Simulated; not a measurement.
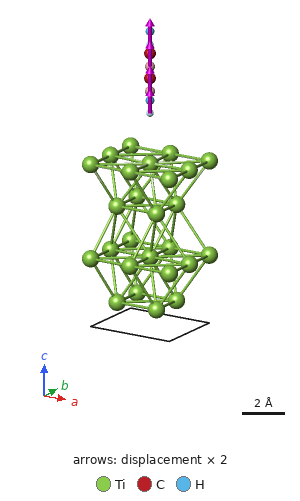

This is a constrained relaxation of a slab of composition Ti8HC (cut from the P6_3/mmc phase). The starting structure is drawn faded, the final one solid; purple arrows show the displacements, magnified 2 times.

Style: ball-and-stick. Shown: the cell of the calculation, outlined in the plane, without the vacuum (origin shifted), slightly off an axis.

Case: 1 C2H2 a cell, upright, over a top Ti site. The slab is the (0 0 1) face of Ti with C2H2 on it. 8 atoms are held fixed.

All numbers below come from DFT PBE+D3(BJ), scalar-relativistic, plane waves, PAW.

Input
```yaml
crystal:
  lattice:
    - [5.772929951, 0.0, 0.0]
    - [-2.8864649755, 4.9995039918, 0.0]
    - [0.0, 0.0, 28.183223473]
  atoms:
    - { symbol: Ti, position: [0.3333333333, 0.1666666667, 0.2838568131] }
    - { symbol: Ti, position: [0.3333333333, 0.6666666667, 0.2838568131] }
    - { symbol: Ti, position: [0.8333333333, 0.1666666667, 0.2838568131] }
    - { symbol: Ti, position: [0.8333333333, 0.6666666667, 0.2838568131] }
    - { symbol: Ti, position: [0.1666666667, 0.3333333333, 0.36500584] }
    - { symbol: Ti, position: [0.1666666667, 0.8333333333, 0.36500584] }
    - { symbol: Ti, position: [0.6666666667, 0.3333333333, 0.36500584] }
    - { symbol: Ti, position: [0.6666666667, 0.8333333333, 0.36500584] }
    - { symbol: Ti, position: [0.3333333333, 0.1666666667, 0.4491826913] }
    - { symbol: Ti, position: [0.3333333333, 0.6666666667, 0.4491826913] }
    - { symbol: Ti, position: [0.8333333333, 0.1666666667, 0.4491826913] }
    - { symbol: Ti, position: [0.8333333333, 0.6666666667, 0.4491826913] }
    - { symbol: Ti, position: [0.1666666667, 0.3333333333, 0.5263514121] }
    - { symbol: Ti, position: [0.1666666667, 0.8333333333, 0.5263514121] }
    - { symbol: Ti, position: [0.6666666667, 0.3333333333, 0.5263514121] }
    - { symbol: Ti, position: [0.6666666667, 0.8333333333, 0.5263514121] }
    - { symbol: C, position: [0.1666666667, 0.3333333333, 0.6925389316] }
    - { symbol: C, position: [0.1666666667, 0.3333333333, 0.6497723545] }
    - { symbol: H, position: [0.1666666667, 0.3333333333, 0.730093188] }
    - { symbol: H, position: [0.1666666667, 0.3333333333, 0.6122180981] }
basis:
  ecutwfc: 420
kpoints:
  mp_grid: { grid: [4, 4, 1] }
hamiltonian:
  xc: pbe
  dispersion: d3bj
scf:
  occupations: { method: gaussian, width: 0.1 }
output:
  forces: true
  eigenvalues: true
relax:
  adjacent_minimum: "off"
  f_tol: 0.04
  max_steps: 100
  constraints: [{ sites: [0, 1, 2, 3, 4, 5, 6, 7] }]
efield:
  axis: 3
  dipole_correction: true
  ramp_width: 0.04
```

Command:
```bash
dft run input.yaml --threads 4 --pin off --max-ram 10240MiB --backend cpu --events-out ev --progress --plain --runs-dir out
```

### What did the optimiser do to the structure, and how much energy did it gain?

H19 moves most: 0.64 Å along the normal (+c). By element the largest moves are H 0.64 Å, C 0.63 Å, Ti 0.04 Å. The lattice vectors keep their values. Some distances before and after: Ti10–Ti13 2.740 → 2.715 Å, Ti14–Ti15 2.886 → 2.906 Å, Ti6–Ti12 2.899 → 2.918 Å, Ti10–Ti11 2.886 → 2.873 Å. The energy falls by 97.8 meV per cell of the calculation in 5 geometry steps. Largest force component left free by the constraints: 0.53 eV/Å at the start, 0.017 eV/Å at the end. The run took 42 s on 4 threads of Intel(R) Xeon(R) 6975P-C (Granite Rapids), with other jobs on the host, peak memory 1.8 GiB.

Limits of the set-up: the periodic images lie only 5.8 Å apart, so the values are limited by the cell's size.
